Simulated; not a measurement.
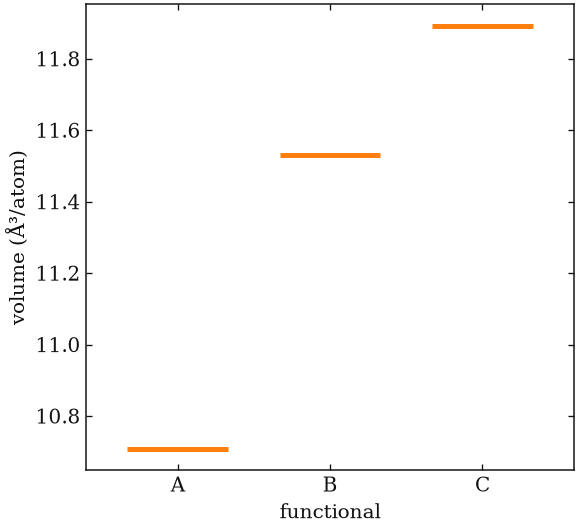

The plot gives the computed volume by functional for CaFeO₂, space group P4/mmm (No. 123). The labels are replaced by letters. In alphabetical order the cases are: LDA; PBE; PBE+D3(BJ).

Cell as given: a = 3.891 Å, b = 3.891 Å, c = 3.354 Å, α = 90.00°, β = 90.00°, γ = 90.00°; 4 atoms.

Calculation: volume and cell lengths of one structure relaxed by several density functionals; plane waves with PAW datasets, Γ-centred k mesh. All runs: collinear spin. The state reached is ferromagnetic.

occupations Gaussian; smearing width 0.1 eV.

The space group named is that of the starting cell.

**Which letter stands for which functional?**

A: LDA (10.7 Å³/atom); B: PBE+D3(BJ) (11.5 Å³/atom); C: PBE (11.9 Å³/atom).

Limits of the calculation: another magnetic order may lie lower.

Run times: 3 of the runs behind this (inputs of 4 atoms) took 4 to 4.6 min of wall time each, on one thread of Arm Neoverse V1. The hosts were shared, so the times are rough. The program was a development build.
